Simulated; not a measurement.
## AlN: a changed input and its effect

System: AlN (P6₃mc, 4 atoms in the cell).
Method of run A: DFT, PBE, plane waves, PAW, no spin polarisation.

The structure derives from an entry of the Crystallography Open Database. Text and figures count atoms from 1; the logs count them from 0 in places.

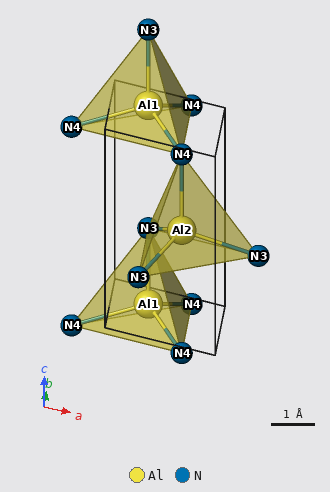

**Figure 1.** The structure (polyhedral view of the cell of the calculation, seen at an oblique angle; polyhedra are completed across the faces of the cell; atoms are numbered from 1 in the order of the input). An atom can appear more than once, as a periodic image.

### The input, run A
```yaml
crystal:
  lattice:
    - [3.130230491908, -2.886762633685e-11, 0.0]
    - [-1.565115245929, 2.710859125707, 0.0]
    - [0.0, 0.0, 5.0180689062]
  atoms:
    - { symbol: Al, position: [0.3333333333333, 0.6666666666667, 0.0017302439] }
    - { symbol: Al, position: [0.6666666666667, 0.3333333333333, 0.5017302439] }
    - { symbol: "N", position: [0.3333333333333, 0.6666666666667, 0.3832697561] }
    - { symbol: "N", position: [0.6666666666667, 0.3333333333333, 0.8832697561] }
basis:
  ecutwfc: 420
  ecutrho_ratio: 4
  xc_grid: 3
kpoints:
  mp_grid: { grid: [12, 12, 8] }
hamiltonian:
  xc: pbe
scf:
  occupations: { method: gaussian, width: 0.05 }
output:
  forces: true
  stress: true
```

Launched with:
```bash
dft run input.yaml --threads 4 --pin off --max-ram 7168MiB --backend cpu --events-out ev --progress --plain --runs-dir out
```

Hardware: 4 threads of Arm Neoverse V2, 24 GiB of memory available, shared host.

### Output, shortened to warnings, some set-up lines, iterations and results (run A)
```
Basis set: ecut = 420 eV, 833 PW (Γ), exchange–correlation on 72×72×108 points (27 copies of the dense FFT grid, shifted against one another)
Symmetry: 12 space group operations
k-points: 95 of 1152 (time reversal used)
Initial density: superposition of atomic densities (neutral atoms: chi_scale 0, normalization atom), corrected by the library's trained network
[...]
SCF iter   1: F=—  HF=-1848.507526 eV  |F-HF|=—  |Δ(HF+E_count)|=         —  Δρ=8.17e-4  dr2=1.34e-4  ethr=1.77e-3  ⟨swp⟩=5.5  Hψ=7369  notcnv=0
SCF iter   2: F=—  HF=-1848.507843 eV  |F-HF|=—  |Δ(HF+E_count)|=   3.17e-4  Δρ=3.93e-4  dr2=1.97e-5  ethr=8.38e-7  ⟨swp⟩=2.5  Hψ=2613  notcnv=0
SCF iter   3: F=—  HF=-1848.507927 eV  |F-HF|=—  |Δ(HF+E_count)|=   8.37e-5  Δρ=7.01e-5  dr2=8.69e-7  ethr=1.23e-7  ⟨swp⟩=2.3  Hψ=1844  notcnv=0
SCF iter   4: F=-1848.507929 eV  HF=-1848.507929 eV  |F-HF|=1.02e-8  |Δ(HF+E_count)|=   2.51e-6  Δρ=9.40e-6  dr2=1.59e-8  ethr=5.43e-9  ⟨swp⟩=2.0  Hψ=1878  notcnv=0
SCF iter   5: F=-1848.507929 eV  HF=-1848.507929 eV  |F-HF|=6.84e-10  |Δ(HF+E_count)|=   1.25e-8  Δρ=2.10e-6  dr2=1.02e-9  ethr=9.95e-11  ⟨swp⟩=2.6  Hψ=1938  notcnv=0
SCF iter   6: F=-1848.507929 eV  HF=-1848.507929 eV  |F-HF|=1.00e-11  |Δ(HF+E_count)|=  2.58e-10  Δρ=1.86e-7  dr2=6.53e-12  ethr=6.40e-12  ⟨swp⟩=1.1  Hψ=3227  notcnv=0
SCF 1 converged in 6 iterations: F = -1848.507929 eV  dr2 = 6.53e-12
SCF converged after 6 iterations
Free energy (F): -1848.507929 eV
Harris-Foulkes:  -1848.507929 eV  (|F-HF|=1.00e-11)
Internal energy: -1848.507929 eV  (E = F + TS)
E sigma→0 (E₀):  -1848.507929 eV
Fermi energy:    8.959957 eV
--- Per-component energies (eV) ---
  E_band       = 27.851242
  E_kinetic    = 317.319030
  E_local      = -451.610192  (includes V_loc(G=0)·N_el)
  E_nonlocal   = 110.504220
  E_hartree    = 156.642318
  E_xc         = -203.249562
  E_vxc        = -215.379325  (∫ρ·V_xc dr)
  E_paw        = -1190.066637  (= ΣΔE_a)
  E_vpaw       = -46.267306  (= ΣTr[D̂ρ^β])
  E_aug_tail   = 0.000195  (compensation charges beyond the density's cutoff)
  E_ewald      = -588.047301
  E_smearing   = -0.000000  (= −TS)
  E_closure    = 0.000000  (closes the sum)
  Σ components = -1848.507929   (vs F -1848.507929, Δ=0.00e0)
--- Forces (eV/Å), atoms counted from 1 ---
  atom   1  Al    -0.00000000    -0.00000000     0.00000945
  atom   2  Al     0.00000000     0.00000000     0.00000945
  atom   3  N      0.00000000     0.00000000    -0.00000981
  atom   4  N     -0.00000000    -0.00000000    -0.00000981
  max |Σ_I F_I| component: 7.17e-7 eV/Å
--- Stress (GPa, compression-positive) ---
        0.002941      -0.000000      -0.000000
       -0.000000       0.002941       0.000000
       -0.000000       0.000000       0.000133
  P = ⅓ Tr σ = 0.0020 GPa (0.020 kbar)
```

The input of run B differs as follows (lines with − go, lines with + come):
```diff
-  xc_grid: 3
-  mp_grid: { grid: [12, 12, 8] }
+  mp_grid: { grid: [12, 11, 9] }
+  max_iter: 50
```

Predict how the results change.

The free energy of run B is 0.01 meV per atom lower, the joint effect of these numerical settings. The number of SCF iterations is the same. The irreducible k-points go from 95 to 335.

### Output, shortened to warnings, some set-up lines, iterations and results (run B)
```
Warning: crystal.symmetry: narrowed to the stabiliser of the k-point mesh — unitary ops 12 → 2; excluded 10 operations that carry a point of the 12×11×9 mesh (shift [0, 0, 0]) off the mesh (the run samples exactly the mesh kpoints.mp_grid names, as under crystal.symmetry.detect: false, and its converged state has the mesh's symmetry, not the crystal's; ε∞, the Born charges and the force constants …
Basis set: ecut = 420 eV, 833 PW (Γ), exchange–correlation on 48×48×72 points (8 copies of the dense FFT grid, shifted against one another)
Symmetry: 2 space group operations
k-points: 335 of 1188 (time reversal used)
Initial density: superposition of atomic densities (neutral atoms: chi_scale 0, normalization atom), corrected by the library's trained network
[...]
SCF iter   1: F=—  HF=-1848.507727 eV  |F-HF|=—  |Δ(HF+E_count)|=         —  Δρ=8.18e-4  dr2=1.35e-4  ethr=1.77e-3  ⟨swp⟩=5.5  Hψ=26165  notcnv=0
SCF iter   2: F=—  HF=-1848.508025 eV  |F-HF|=—  |Δ(HF+E_count)|=   2.98e-4  Δρ=3.93e-4  dr2=1.95e-5  ethr=8.44e-7  ⟨swp⟩=2.3  Hψ=9114  notcnv=0
SCF iter   3: F=—  HF=-1848.507951 eV  |F-HF|=—  |Δ(HF+E_count)|=   7.39e-5  Δρ=7.25e-5  dr2=9.56e-7  ethr=1.22e-7  ⟨swp⟩=2.3  Hψ=6551  notcnv=0
SCF iter   4: F=-1848.507954 eV  HF=-1848.507954 eV  |F-HF|=9.70e-9  |Δ(HF+E_count)|=   2.67e-6  Δρ=8.98e-6  dr2=1.51e-8  ethr=5.98e-9  ⟨swp⟩=2.0  Hψ=6626  notcnv=0
SCF iter   5: F=-1848.507954 eV  HF=-1848.507954 eV  |F-HF|=6.22e-10  |Δ(HF+E_count)|=   1.19e-8  Δρ=2.31e-6  dr2=1.00e-9  ethr=9.45e-11  ⟨swp⟩=2.5  Hψ=6772  notcnv=0
SCF iter   6: F=-1848.507954 eV  HF=-1848.507954 eV  |F-HF|=5.91e-12  |Δ(HF+E_count)|=  3.09e-10  Δρ=2.93e-7  dr2=1.46e-11  ethr=6.26e-12  ⟨swp⟩=1.2  Hψ=11638  notcnv=0
SCF 1 converged in 6 iterations: F = -1848.507954 eV  dr2 = 1.46e-11
SCF converged after 6 iterations
Free energy (F): -1848.507954 eV
Harris-Foulkes:  -1848.507954 eV  (|F-HF|=5.91e-12)
Internal energy: -1848.507954 eV  (E = F + TS)
E sigma→0 (E₀):  -1848.507954 eV
Fermi energy:    8.959961 eV
--- Per-component energies (eV) ---
  E_band       = 27.851233
  E_kinetic    = 317.318456
  E_local      = -451.610241  (includes V_loc(G=0)·N_el)
  E_nonlocal   = 110.504803
  E_hartree    = 156.642336
  E_xc         = -203.249383
  E_vxc        = -215.379138  (∫ρ·V_xc dr)
  E_paw        = -1190.066818  (= ΣΔE_a)
  E_vpaw       = -46.267490  (= ΣTr[D̂ρ^β])
  E_aug_tail   = 0.000195  (compensation charges beyond the density's cutoff)
  E_ewald      = -588.047301
  E_smearing   = -0.000000  (= −TS)
  E_closure    = -0.000000  (closes the sum)
  Σ components = -1848.507954   (vs F -1848.507954, Δ=0.00e0)
--- Forces (eV/Å), atoms counted from 1 ---
  atom   1  Al     0.00000218    -0.00000603     0.00004512
  atom   2  Al    -0.00000218     0.00000603     0.00004512
  atom   3  N      0.00000269    -0.00000056    -0.00006830
  atom   4  N     -0.00000269     0.00000056    -0.00006830
  max |Σ_I F_I| component: 4.64e-5 eV/Å
--- Stress (GPa, compression-positive) ---
        0.003044       0.000142       0.000000
        0.000142       0.002540      -0.000000
        0.000000      -0.000000       0.000690
  P = ⅓ Tr σ = 0.0021 GPa (0.021 kbar)
```

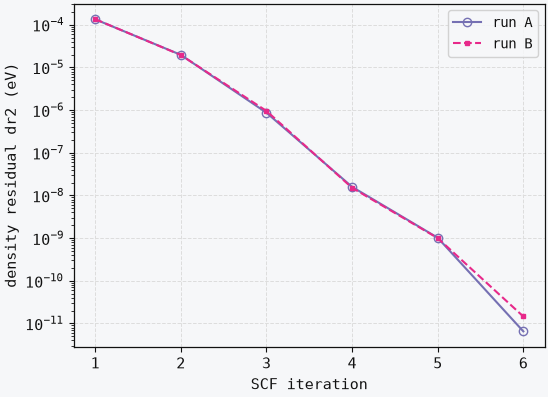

**Figure 2.** Convergence of the two runs: density residual dr2 against the SCF iteration. Run A takes 6 iterations in all, and run B takes 6.

### The two runs side by side

| quantity | run A | run B |
| --- | --- | --- |
| outcome | converged | converged |
| free energy per atom (eV) | −462.1270 | −462.1270 |
| pressure (GPa) | 0.00 | 0.00 |
| largest force (eV/Å) | 0.000 | 0.000 |
| SCF iterations | 6 | 6 |
| irreducible k-points | 95 | 335 |
| plane waves at Γ | 833 | 833 |
| wall time (shared host) | 1.2 s | 3.8 s |

For run B: The input was spoiled on purpose: a mesh that breaks the symmetry (`kpoints.mp_grid.grid`). It hardly changed the energy here: the run converged to that of the sound run within 1 meV per atom. Warnings: the k-point mesh lowers the symmetry that the run can use.
